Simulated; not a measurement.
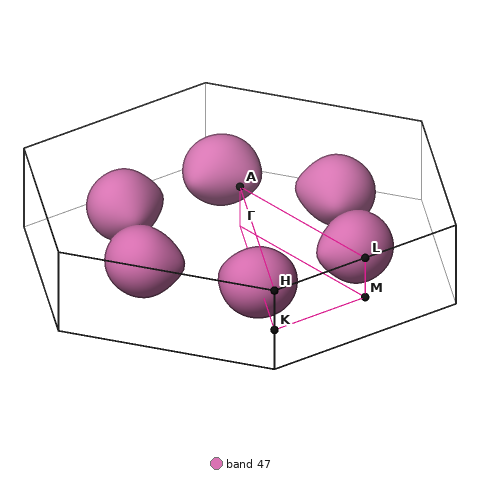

Constant-energy surfaces of WSe₂ in space group P6_3/mmc, 0.30 eV above the conduction-band minimum (one colour a band).

Level of theory: DFT PBE, scalar-relativistic, plane waves, PAW; levels and slopes on a dense k mesh at the converged density. No spin polarisation. k mesh for the levels: 42×42×10. The geometry was not relaxed (residual pressure 4 GPa).

Masses come from a second pass at points close to the extrema; at the energies drawn a band may no longer be parabolic.

> Describe the band extrema that these surfaces surround.

Band 47 forms the conduction edge. Within this energy: six equivalent minima on the K–Γ line, principal masses 0.43, 0.46 and 0.54 mₑ. Further from the edge, not drawn: two equivalent minima at K, 0.38 eV above the edge, two bands meeting there.

> And the gap?

The gap is indirect, 0.95 eV at this level of theory (semilocal functionals give gaps that are too small, and can reorder valleys that lie close).

Where one band's surface lies inside another's, the outer one hides all or part of it.

Spin-orbit coupling, left out here, can change the gap, its kind, the place of the band edges and the masses, since the compound holds W and Se.

Time and hardware: the run behind this (6 atoms in its input) took 1.9 min (wall time) on 2 threads of Intel Xeon 6975P-C (Granite Rapids), with a peak memory of 2.7 GiB. The command was `dft run input.yaml --threads 2 --pin off --max-ram 5120MiB --backend cpu --events-out ev --progress --plain --runs-dir out`. The host was shared, and the program was a development build.
